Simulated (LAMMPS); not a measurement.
System: MoIr₃, space group P6_3/mmc (No. 194).

The given structure:
```yaml
crystal:
  lattice:
    - [5.48700, 0.00000, 0.00000]
    - [-2.74350, 4.75188, 0.00000]
    - [0.00000, 0.00000, 4.38500]
  atoms:
    - { symbol: Ir, position: [0.66600, 0.83300, 0.75000] }
    - { symbol: Ir, position: [0.83300, 0.16700, 0.25000] }
    - { symbol: Ir, position: [0.16700, 0.33400, 0.75000] }
    - { symbol: Ir, position: [0.33400, 0.16700, 0.25000] }
    - { symbol: Ir, position: [0.16700, 0.83300, 0.75000] }
    - { symbol: Ir, position: [0.83300, 0.66600, 0.25000] }
    - { symbol: Mo, position: [0.66667, 0.33333, 0.75000] }
    - { symbol: Mo, position: [0.33333, 0.66667, 0.25000] }
```

Calculation (LAMMPS 22 Jul 2025 update 4): interatomic potential or force field; energies at scaled volumes of the given cell, shape and fractions fixed unless a setting frees them, counted from the fit's minimum, third-order Birch-Murnaghan fit.

| setting | value |
| --- | --- |
| method | MEAM |
| potentials | library.meam |

Describe the result: the energy against volume. The volume takes the values 13.43, 13.72, 14.01, 14.29, 14.58, 14.86, 15.15 Å³/atom.

A third-order Birch–Murnaghan fit gives V0 = 14.20 Å³/atom, B0 = 332 GPa and B′ = 5.3. The energy is 48.24 meV/atom at volume 13.43 Å³/atom and 57.26 meV/atom at 15.15 Å³/atom; the lowest computed point is at volume 14.29 Å³/atom (0.59 meV/atom), and no other minimum shows.

| volume (Å³/atom) | energy (meV/atom) |
| --- | --- |
| 13.43 | 48.24 |
| 13.72 | 18.16 |
| 14.01 | 2.86 |
| 14.29 | 0.59 |
| 14.58 | 9.79 |
| 14.86 | 29.09 |
| 15.15 | 57.26 |

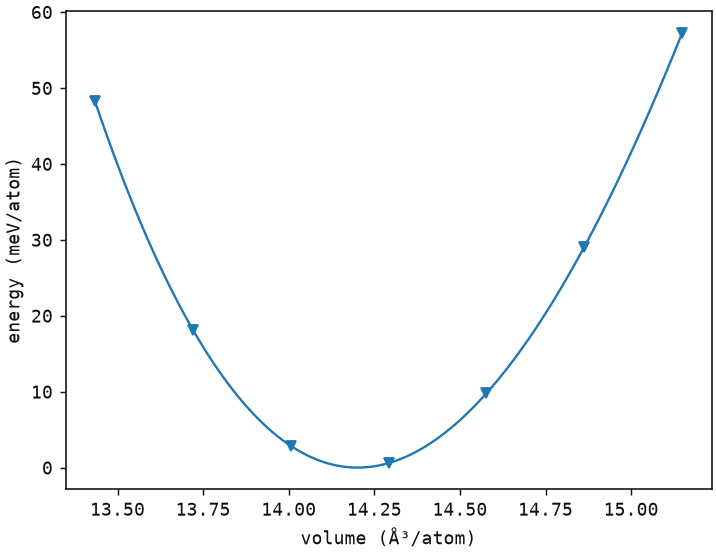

Limits of the calculation: cross terms by mixing rule; the atomic fractions, and in a volume scan the shape, are frozen while scaling, which makes layered, chain and framework solids too stiff.

Run time: the LAMMPS run behind this needed 0.12 s of wall time on one thread of Arm Neoverse N1. The command was `lmp -in in.lammps -log none -nocite`. The host was shared with other jobs, which can slow a run.
